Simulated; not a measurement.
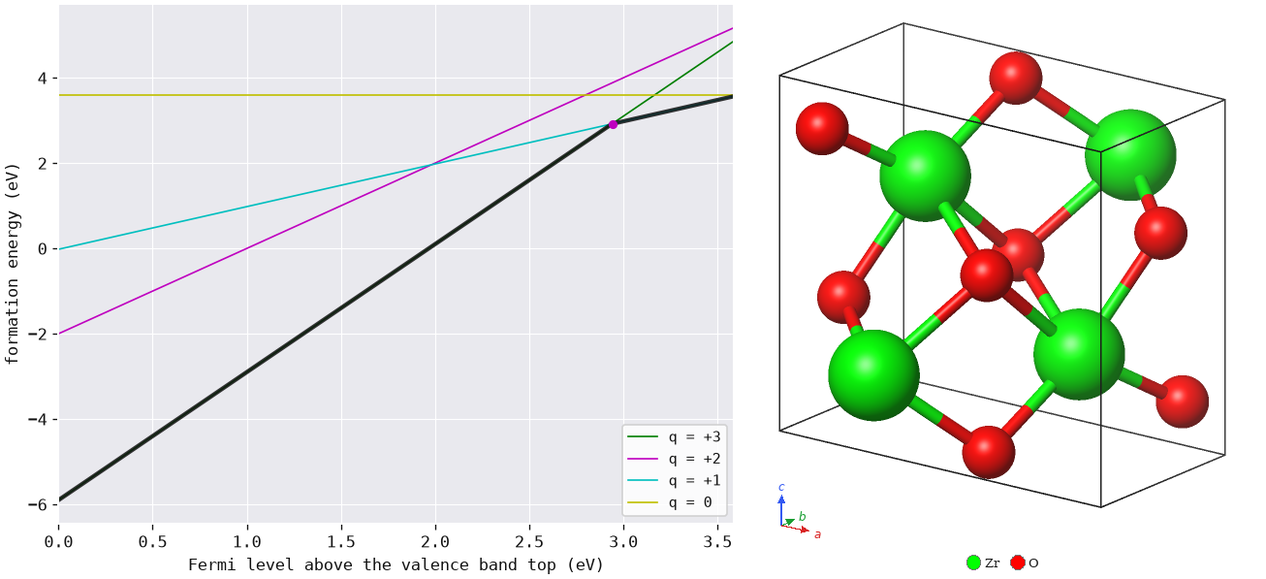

The plot gives the computed formation energy of each charge state against the Fermi level for interstitial (added B) in ZrO₂. The thick line follows the lowest charge state; the axis spans the host's computed gap. The cell is drawn beside the plot.

Cell as given: a = 5.128 Å, b = 5.211 Å, c = 5.295 Å, α = 90.00°, β = 99.62°, γ = 90.00°; 12 atoms.

How it was computed, with an electronic-structure code: charge states of a point defect in a periodic supercell, each relaxed, energies over the elements' standard states with the Fermi level at the host's valence band top, point-charge and potential alignment terms added, no band filling term, levels over that top; plane waves with PAW datasets; energies extrapolated to zero smearing. Level: PBEsol, allowed.

host atoms in supercell 24; wave cutoff 420 eV; k mesh 2×2×2; occupations Gaussian; smearing width 0.01 eV; k shift (0.5, 0.5, 0.5) (mesh steps); start displacement 0.06 Å; defect kind interstitial; added element B; defect place (0, 0, 0.5) (fraction of the host cell vector); host gap 3.588 eV; static dielectric xx yy zz (23.22, 21.39, 17.04).

At which Fermi levels does the stable charge change?

The stable charge changes at 2.94 eV (+3/+1) above the valence band top.

Which charge is stable in p-type, intrinsic and n-type conditions?

Of the charges run, the lowest is +3 at the valence band top, +3 at mid-gap and +1 at the conduction band bottom, 3.59 eV higher.

Note: charged cell in a neutralising background; coarse k mesh; fractional moment from partly filled bands; narrow smearing for a metal; potential alignment in doubt; random start near the defect, other minima possible; small supercell.

Wall-clock times: PBEsol single point (24 atoms), 2.7 s on 4 threads of Arm Neoverse V2; PBEsol relaxation (4 runs, 25 atoms), 21 s to 1.9 min each on 4 threads of Intel Xeon 6975P-C (Granite Rapids). Launch command: `dft run input.yaml --threads 4 --pin off --max-ram 10240MiB --backend cpu --events-out ev --progress --plain --runs-dir out`. This isn't a like-for-like benchmark. The machines were shared with other jobs. The program was a development build.
